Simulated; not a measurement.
**Geometry relaxation of BC$_{30}$ (part 3 of 3)**

Continued. System: BC$_{30}$ (defect cell, 31 atoms in the cell). Method: DFT PBE+D3(BJ), scalar-relativistic, plane waves, PAW, no spin polarisation; cutoff 420 eV, 4×4×4 k-mesh, Gaussian smearing of 0.1 eV. The structure derives from a Materials Project entry. It belongs to a series of runs on one base structure; here: B on a C site beside a C vacancy, charge +0, atoms relaxed.

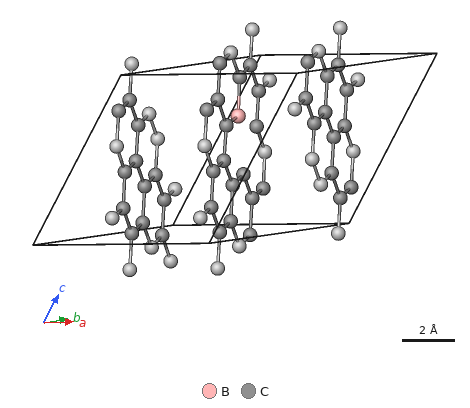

Fig. 1: The geometry at step 6 of the log (ball-and-stick view of the cell of the calculation, seen at an oblique angle; neighbours outside the cell are drawn fainter).

Launch command:
```bash
dft run input.yaml --threads 4 --pin off --max-ram 8192MiB --backend cpu --events-out ev --progress --plain --runs-dir out
```

### Summary

| quantity | value |
| --- | --- |
| outcome | converged |
| electrons treated | 123 |
| free energy | −7681.8552 eV |
| Fermi energy | 5.886 eV |
| gap on the k-point mesh | none (metallic) |
| final volume | 300.29 Å³ |
| largest force (length of the vector) at the end | 0.013 eV/Å |
| hardware | 4 threads of Arm Neoverse V1, 24 GiB of memory available, shared host |
| wall time | 2.1 min (CPU time 8.1 min) |
| peak memory | 1.1 GiB |
